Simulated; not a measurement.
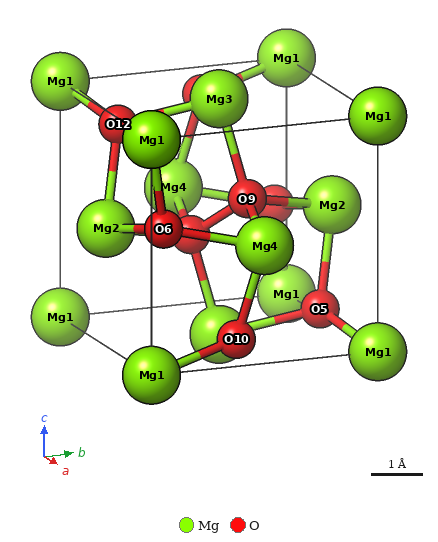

**Figure 1.** The structure of run A (ball-and-stick view of the cell of the calculation, seen slightly off an axis; atoms are numbered from 1 in the order of the input). Near neighbours in the crystal (not all of them lie inside the picture): Mg has 6 O at 2.07 Å; O has 3 Mg at 2.07 Å and 1 O at 1.50 Å.

# What a change does: geometry relaxation on MgO2

System: MgO2 (Pa-3, 12 atoms in the cell).
Method of run A: Kohn-Sham DFT of a periodic cell, PBE, built-in PAW, no spin polarisation.

The structure derives from a Materials Project entry. Text and figures count atoms from 1; the logs count them from 0 in places.

**Input, run A**
```yaml
crystal:
  lattice:
    - [4.82861247, 0.0, 0.0]
    - [0.0, 4.82861247, 0.0]
    - [0.0, 0.0, 4.82861247]
  atoms:
    - { symbol: Mg, position: [0.0, 0.0, 0.0] }
    - { symbol: Mg, position: [0.5, 0.0, 0.5] }
    - { symbol: Mg, position: [0.5, 0.5, 0.0] }
    - { symbol: Mg, position: [0.0, 0.5, 0.5] }
    - { symbol: O, position: [0.58942444, 0.91057556, 0.08942444] }
    - { symbol: O, position: [0.91057556, 0.08942444, 0.58942444] }
    - { symbol: O, position: [0.08942444, 0.58942444, 0.91057556] }
    - { symbol: O, position: [0.41057556, 0.41057556, 0.41057556] }
    - { symbol: O, position: [0.58942444, 0.58942444, 0.58942444] }
    - { symbol: O, position: [0.91057556, 0.41057556, 0.08942444] }
    - { symbol: O, position: [0.08942444, 0.91057556, 0.41057556] }
    - { symbol: O, position: [0.41057556, 0.08942444, 0.91057556] }
hamiltonian:
  xc: pbe
  pseudopotentials: { kind: paw }
kpoints:
  mp_grid: { grid: [6, 6, 6] }
scf:
  occupations: { method: fermi_dirac, width: 0.05 }
output:
  forces: true
  stress: true
relax:
  f_tol: 0.01
  max_steps: 40
  cell: { stress_tol: 0.05 }
```

Command:
```bash
dft run input.yaml --threads 4 --pin off --max-ram 11264MiB --backend cpu --events-out ev --progress --plain --runs-dir out
```

Hardware: 4 threads of AMD EPYC (Zen 5), 128 GiB of memory available, shared host.

**Output, shortened to warnings, some set-up lines, iterations and results (run A)**
```
Basis set: ecut = 420 eV, 2205 PW (Γ), exchange–correlation on 72×72×72 points (8 copies of the dense FFT grid, shifted against one another)
Symmetry: 24 space group operations
k-points: 24 of 216
Initial density: superposition of atomic densities (neutral atoms: chi_scale 0, normalization atom), corrected by the library's trained network
[...]
SCF iter   1: F=—  HF=-12235.000299 eV  |F-HF|=—  |Δ(HF+E_count)|=         —  Δρ=5.30e-3  dr2=1.92e-2  ethr=1.77e-3  ⟨swp⟩=6.0  Hψ=5482  notcnv=0  defer=8
SCF iter   2: F=—  HF=-12235.000071 eV  |F-HF|=—  |Δ(HF+E_count)|=   2.28e-4  Δρ=2.30e-3  dr2=3.52e-3  ethr=2.18e-5  ⟨swp⟩=2.5  Hψ=1994  notcnv=0  defer=81
SCF iter   3: F=—  HF=-12235.001775 eV  |F-HF|=—  |Δ(HF+E_count)|=   1.70e-3  Δρ=5.51e-4  dr2=1.97e-4  ethr=4.00e-6  ⟨swp⟩=2.0  Hψ=1737  notcnv=0  defer=81
SCF iter   4: F=—  HF=-12235.001988 eV  |F-HF|=—  |Δ(HF+E_count)|=   2.14e-4  Δρ=7.95e-5  dr2=4.87e-6  ethr=2.24e-7  ⟨swp⟩=2.0  Hψ=1753  notcnv=0  defer=81
SCF iter   5: F=—  HF=-12235.001900 eV  |F-HF|=—  |Δ(HF+E_count)|=   8.89e-5  Δρ=2.54e-5  dr2=4.36e-7  ethr=5.53e-9  ⟨swp⟩=2.0  Hψ=2212  notcnv=0  defer=81
[... 48 lines ...]
SCF iter   6: F=-12235.083722 eV  HF=-12235.083722 eV  |F-HF|=3.64e-12  |Δ(HF+E_count)|=    0.00e0  Δρ=1.17e-8  dr2=1.23e-13  ethr=1.00e-12  ⟨swp⟩=1.0  Hψ=1344  notcnv=0
SCF iter   7: F=-12235.083722 eV  HF=-12235.083722 eV  |F-HF|=3.64e-12  |Δ(HF+E_count)|=  3.64e-12  Δρ=2.41e-9  dr2=5.22e-15  ethr=1.00e-12  ⟨swp⟩=1.0  Hψ=1344  notcnv=0
SCF iter   8: F=-12235.083722 eV  HF=-12235.083722 eV  |F-HF|=1.82e-12  |Δ(HF+E_count)|=    0.00e0  Δρ=4.28e-10  dr2=1.00e-16  ethr=1.00e-12  ⟨swp⟩=2.0  Hψ=2896  notcnv=0
SCF 7 converged in 8 iterations: F = -12235.083722 eV  dr2 = 1.00e-16
relax step   7: F+E_penalty+E_count = -12235.08372166 eV  Δ(F+E_penalty+E_count) = -2.211e-3 eV  max|allowed force component| = 5.337e-5 eV/Å  Δτ_max = 0.0000 Å  P = +0.041 …
basis re-selected at this cell: Δ(F+E_penalty+E_count) = -2.211e-3 eV, ΔP = +0.014 GPa vs the last step (what re-selecting the basis moved, of the pressure what is left beyond the Pulay correction that the steps carried, after the strain that the cell walked since its last selection, with what the …
SCF converged after 8 iterations
Free energy (F): -12235.083722 eV
Harris-Foulkes:  -12235.083722 eV  (|F-HF|=1.82e-12)
Internal energy: -12235.083722 eV  (E = F + TS)
E sigma→0 (E₀):  -12235.083722 eV
Fermi energy:    8.535805 eV
--- Per-component energies (eV) ---
  E_band       = -1354.297677
  E_kinetic    = 1706.889143
  E_local      = -8155.604607  (includes V_loc(G=0)·N_el)
  E_nonlocal   = 766.024079
  E_hartree    = 2812.656001
  E_xc         = -708.448014
  E_vxc        = -905.643584  (∫ρ·V_xc dr)
  E_paw        = -2430.084380  (= ΣΔE_a)
  E_vpaw       = -391.294209  (= ΣTr[D̂ρ^β])
  E_aug_tail   = 0.019497  (compensation charges beyond the density's cutoff)
  E_ewald      = -6226.535442
  E_smearing   = -0.000000  (= −TS)
  E_closure    = -0.000000  (closes the sum)
  Σ components = -12235.083722   (vs F -12235.083722, Δ=0.00e0)
--- Forces (eV/Å), atoms counted from 1 ---
  atom   1  Mg    -0.00000000     0.00000000     0.00000000
  atom   2  Mg    -0.00000000     0.00000000     0.00000000
  atom   3  Mg     0.00000000    -0.00000000    -0.00000000
  atom   4  Mg    -0.00000000    -0.00000000    -0.00000000
  atom   5  O      0.00005337    -0.00005337     0.00005337
  atom   6  O     -0.00005337     0.00005337     0.00005337
  atom   7  O      0.00005337     0.00005337    -0.00005337
  atom   8  O     -0.00005337    -0.00005337    -0.00005337
  atom   9  O      0.00005337     0.00005337     0.00005337
  atom  10  O     -0.00005337    -0.00005337     0.00005337
  atom  11  O      0.00005337    -0.00005337    -0.00005337
  atom  12  O     -0.00005337     0.00005337    -0.00005337
  max |Σ_I F_I| component: 6.06e-18 eV/Å
--- Stress (GPa, compression-positive) ---
        0.041088      -0.000000      -0.000000
       -0.000000       0.041088      -0.000000
       -0.000000      -0.000000       0.041088
  P = ⅓ Tr σ = 0.0411 GPa (0.411 kbar)
--- Relaxed structure (5 steps of the walk, 5 accepted, 2 SCFs on fresh bases) ---
[...]
```

The input of run B differs as follows (lines with − go, lines with + come):
```diff
+  dispersion: d4
```

Predict how the results change.

The total energies belong to different models, so their difference says nothing on which is more stable or more accurate. The volume per atom goes from 9.77 to 9.60 Å³. The SCF takes 38 iterations over all geometry steps against 44.

**Output, shortened to warnings, some set-up lines, iterations and results (run B)**
```
WARN: dispersion: an atom stands within reach of a switch of its C6 between two reference coordination numbers of its element: through that C6 alone, e_disp changes by 0.025 eV or more while the distances to its neighbours run over a stretch of 0.05 Å that contains this geometry (sites counted from 0 in the run's list of atoms or, in a supercell that it derives, in that cell's: here a list of 12) …
WARN: dispersion: an atom stands within reach of a switch of its C6 between two reference coordination numbers of its element: through that C6 alone, e_disp changes by 0.025 eV or more while the distances to its neighbours run over a stretch of 0.05 Å that contains this geometry (sites counted from 0 in the run's list of atoms or, in a supercell that it derives, in that cell's: here a list of 12) …
WARN: dispersion: an atom stands within reach of a switch of its C6 between two reference coordination numbers of its element: through that C6 alone, e_disp changes by 0.025 eV or more while the distances to its neighbours run over a stretch of 0.05 Å that contains this geometry (sites counted from 0 in the run's list of atoms or, in a supercell that it derives, in that cell's: here a list of 12) …
WARN: dispersion: an atom stands within reach of a switch of its C6 between two reference coordination numbers of its element: through that C6 alone, e_disp changes by 0.025 eV or more while the distances to its neighbours run over a stretch of 0.05 Å that contains this geometry (sites counted from 0 in the run's list of atoms or, in a supercell that it derives, in that cell's: here a list of 12) …
Basis set: ecut = 420 eV, 2205 PW (Γ), exchange–correlation on 72×72×72 points (8 copies of the dense FFT grid, shifted against one another)
Symmetry: 24 space group operations
k-points: 24 of 216
Initial density: superposition of atomic densities (neutral atoms: chi_scale 0, normalization atom), corrected by the library's trained network
[...]
SCF iter   1: F=—  HF=-12236.688622 eV  |F-HF|=—  |Δ(HF+E_count)|=         —  Δρ=5.30e-3  dr2=1.92e-2  ethr=1.77e-3  ⟨swp⟩=6.0  Hψ=5482  notcnv=0  defer=8
SCF iter   2: F=—  HF=-12236.688391 eV  |F-HF|=—  |Δ(HF+E_count)|=   2.31e-4  Δρ=2.30e-3  dr2=3.52e-3  ethr=2.18e-5  ⟨swp⟩=2.5  Hψ=1995  notcnv=0  defer=81
SCF iter   3: F=—  HF=-12236.690097 eV  |F-HF|=—  |Δ(HF+E_count)|=   1.71e-3  Δρ=5.51e-4  dr2=1.97e-4  ethr=4.00e-6  ⟨swp⟩=2.0  Hψ=1735  notcnv=0  defer=81
SCF iter   4: F=—  HF=-12236.690311 eV  |F-HF|=—  |Δ(HF+E_count)|=   2.14e-4  Δρ=7.96e-5  dr2=4.87e-6  ethr=2.24e-7  ⟨swp⟩=2.0  Hψ=1751  notcnv=0  defer=81
SCF iter   5: F=—  HF=-12236.690223 eV  |F-HF|=—  |Δ(HF+E_count)|=   8.89e-5  Δρ=2.54e-5  dr2=4.36e-7  ethr=5.54e-9  ⟨swp⟩=2.0  Hψ=2212  notcnv=0  defer=81
[... 40 lines ...]
SCF iter   6: F=-12236.716773 eV  HF=-12236.716773 eV  |F-HF|=1.82e-12  |Δ(HF+E_count)|=  1.82e-12  Δρ=8.09e-9  dr2=5.75e-14  ethr=1.00e-12  ⟨swp⟩=1.0  Hψ=1344  notcnv=0
SCF iter   7: F=-12236.716773 eV  HF=-12236.716773 eV  |F-HF|=1.82e-12  |Δ(HF+E_count)|=    0.00e0  Δρ=1.61e-9  dr2=2.04e-15  ethr=1.00e-12  ⟨swp⟩=1.0  Hψ=1344  notcnv=0
SCF iter   8: F=-12236.716773 eV  HF=-12236.716773 eV  |F-HF|=0.00e0  |Δ(HF+E_count)|=    0.00e0  Δρ=3.06e-10  dr2=5.83e-17  ethr=1.00e-12  ⟨swp⟩=2.0  Hψ=2880  notcnv=0
SCF 6 converged in 8 iterations: F = -12236.716773 eV  dr2 = 5.83e-17
relax step   6: F+E_penalty+E_count = -12236.71677334 eV  Δ(F+E_penalty+E_count) = -1.509e-3 eV  max|allowed force component| = 2.860e-4 eV/Å  Δτ_max = 0.0000 Å  P = +0.024 …
basis re-selected at this cell: Δ(F+E_penalty+E_count) = -1.509e-3 eV, ΔP = +0.009 GPa vs the last step (what re-selecting the basis moved, of the pressure what is left beyond the Pulay correction that the steps carried, after the strain that the cell walked since its last selection, with what the …
dispersion: the relaxed geometry stands within reach of a switch of an atom's C6, across which e_disp changes (each atom's share, over what another start of this relaxation can change, counted as every distance, since the cell relaxes too: site 0 (Mg), some 0.11 eV, crossed with farther neighbours; …
SCF converged after 8 iterations
Free energy (F): -12236.716773 eV
Harris-Foulkes:  -12236.716773 eV  (|F-HF|=0.00e0)
Internal energy: -12236.716773 eV  (E = F + TS)
E sigma→0 (E₀):  -12236.716773 eV
Fermi energy:    8.747828 eV
--- Per-component energies (eV) ---
  E_band       = -1336.162019
  E_kinetic    = 1709.426126
  E_local      = -8096.824276  (includes V_loc(G=0)·N_el)
  E_nonlocal   = 766.259753
  E_hartree    = 2791.225981
  E_xc         = -709.213198
  E_vxc        = -906.699264  (∫ρ·V_xc dr)
  E_paw        = -2430.012252  (= ΣΔE_a)
  E_vpaw       = -390.796136  (= ΣTr[D̂ρ^β])
  E_aug_tail   = 0.019817  (compensation charges beyond the density's cutoff)
  E_ewald      = -6265.950516
  E_disp       = -1.648207  (pairwise vdW)
  E_smearing   = -0.000000  (= −TS)
  E_closure    = 0.000000  (closes the sum)
  Σ components = -12236.716773   (vs F -12236.716773, Δ=0.00e0)
--- Forces (eV/Å), atoms counted from 1 ---
  atom   1  Mg     0.00000000    -0.00000000    -0.00000000
  atom   2  Mg     0.00000000    -0.00000000    -0.00000000
  atom   3  Mg     0.00000000    -0.00000000    -0.00000000
  atom   4  Mg     0.00000000     0.00000000    -0.00000000
  atom   5  O     -0.00028602     0.00028602    -0.00028602
[...]
```

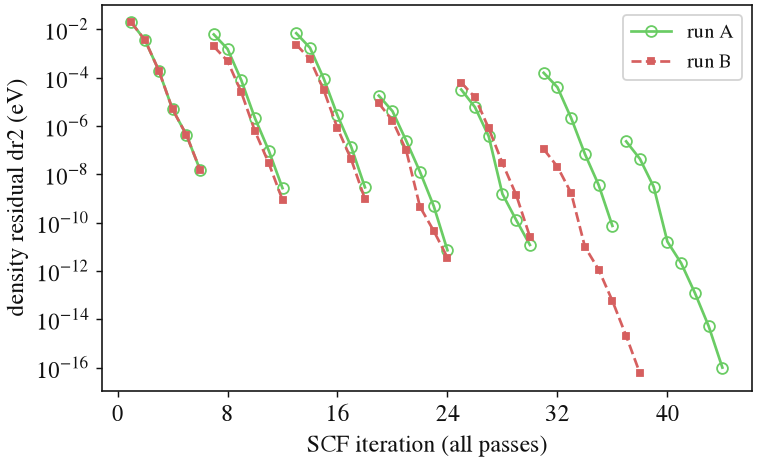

**Figure 2.** Convergence of the two runs: density residual dr2 against the SCF iteration. A break in a curve parts two SCF passes. Run A takes 44 iterations in all, and run B takes 38.

**The two runs side by side**

| quantity | run A | run B |
| --- | --- | --- |
| outcome | converged | converged |
| free energy per atom (eV) | −1019.5903 | −1019.7264 |
| pressure (GPa) | 0.04 | 0.02 |
| volume per atom (Å³) | 9.77 | 9.60 |
| largest force (eV/Å) | 0.000 | 0.000 |
| SCF iterations | 44 | 38 |
| irreducible k-points | 24 | 24 |

Wall-clock times with 12 atoms in the input: PBE cell relaxation, 4.3 s on 4 threads of AMD EPYC 9R45 (Zen 5); PBE+D4 cell relaxation, 14 s on 4 threads of Arm Neoverse V2. Each time covers all that its run computed. The machines were shared, so the times are rough. The program was a development build.
